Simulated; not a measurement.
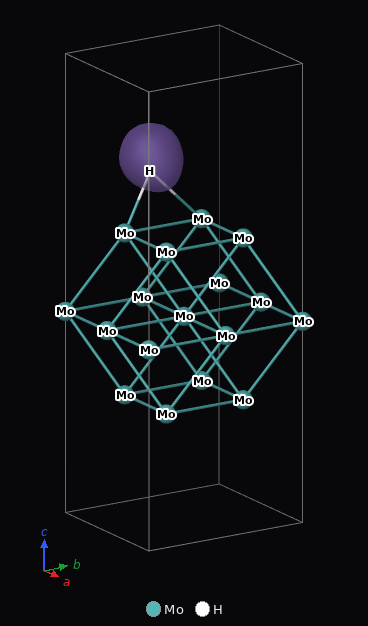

The picture shows: Mo₁₂H (slab). Isosurface of the electron localisation function at 0.8 (purple), seen slightly off an axis. Core shells and regions of very low density are left out. Sticks mark near contacts.

Not relaxed (largest force 1.0 eV/Å); computed without spin polarisation; PAW files of the earlier set (soft_1).

All numbers below come from DFT PBE, scalar-relativistic, plane waves, PAW.

Core electrons are frozen (PAW), and the valence fields are smoothed inside the atomic spheres.

```cif
data_structure
_symmetry_space_group_name_H-M 'P 1'
_symmetry_Int_Tables_number 1
_cell_length_a 5.4741
_cell_length_b 5.4741
_cell_length_c 19.8082
_cell_angle_alpha 90.000
_cell_angle_beta 90.000
_cell_angle_gamma 109.471
_cell_volume 559.62
loop_
_atom_site_label
_atom_site_type_symbol
_atom_site_fract_x
_atom_site_fract_y
_atom_site_fract_z
_atom_site_occupancy
Mo1 Mo 0.25000 0.25000 0.20194 1
Mo2 Mo 0.25000 0.75000 0.20194 1
Mo3 Mo 0.75000 0.25000 0.20194 1
Mo4 Mo 0.75000 0.75000 0.20194 1
Mo5 Mo 0.00000 0.00000 0.31069 1
Mo6 Mo 0.00000 0.50000 0.31069 1
Mo7 Mo 0.50000 0.00000 0.31069 1
Mo8 Mo 0.50000 0.50000 0.31069 1
Mo9 Mo 0.25000 0.25000 0.41943 1
Mo10 Mo 0.25000 0.75000 0.41943 1
Mo11 Mo 0.75000 0.25000 0.41943 1
Mo12 Mo 0.75000 0.75000 0.41943 1
H1 H 0.25000 0.41667 0.49568 1
```

Q: Describe the localisation domains.

A: At this value the surface marks out one region around a hydrogen nucleus, counted in one cell of 13 atoms. Counts are for one cell; the picture repeats the cell along the surface.

Values along some short contacts:
Mo–H (1.76 Å): the ELF climbs to about 1 towards the hydrogen. Mo–Mo (2.67 Å): the ELF is about 0.30 at the midpoint: no shared electron pair shows on this line.

Q: Does the calculation give a band gap?

A: It is metallic or semimetallic at this level of theory: no gap opens.

Timing: the PBE relaxation behind this (13 atoms in its input) took 30 s of wall time on 4 threads of Intel Xeon 6975P-C (Granite Rapids), with a peak memory of 1.7 GiB. Command: `dft run input.yaml --threads 4 --pin off --max-ram 12288MiB --backend cpu --events-out ev --progress --plain --runs-dir out`. The host was shared, and the program was a development build.
